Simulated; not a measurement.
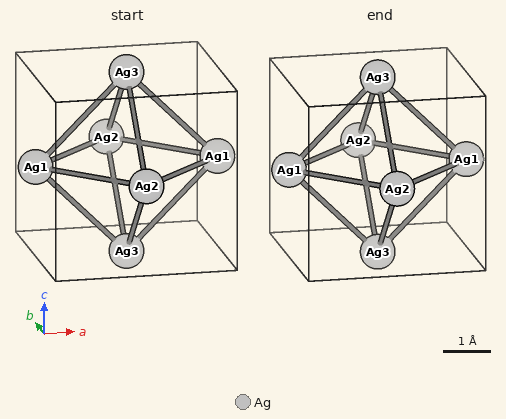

The structure of crystalline Ag (set up in Pm-3m) (coarse preliminary run) before (left) and after (right) a relaxation, at one scale.

A ball-and-stick model of the cell of the calculation, seen slightly off an axis.

Case: 2 of 2 Li taken out, relaxed.

Computed with DFT r2SCAN, scalar-relativistic, plane waves, PAW. Settings: plane-wave cutoff 500 eV; k-point mesh 6 × 6 × 6; occupations gaussian; smearing width 0.1 eV; no spin polarisation; cell and atoms relaxed; force threshold 0.0325 eV/Å; at most 70 steps.

> Summarise the run.

Over 3 accepted moves (4 points after the start) the energy falls by 27.5 meV per atom. All forces vanish by symmetry, so only the cell relaxes. Pressure: −4.94 GPa at the start and −0.04 GPa at the end. The SCF was repeated once at an unchanged geometry on a basis and grid sized afresh for the cell, which shifted the energy by 0.6 meV per atom at most. No atom moves by more than 0.005 Å relative to the cell. The drawn cell changes as follows: a = b = c 4.045 → 3.943 Å (−2.5 %); the volume changes by −7.4 %. Some distances before and after: Ag1–Ag2 2.860 → 2.788 Å. The space group stays Pm-3m (No. 221).

The r2SCAN cell relaxation behind this (3 atoms in its input) took 4.8 s on 2 threads of AMD EPYC 9B45 (Zen 5), with a peak memory of 0.54 GiB. The command was `dft run input.yaml --threads 2 --pin off --max-ram 5120MiB --backend cpu --events-out ev --progress --plain --runs-dir out`. The host was shared, so the time is rough. The program was a development build.
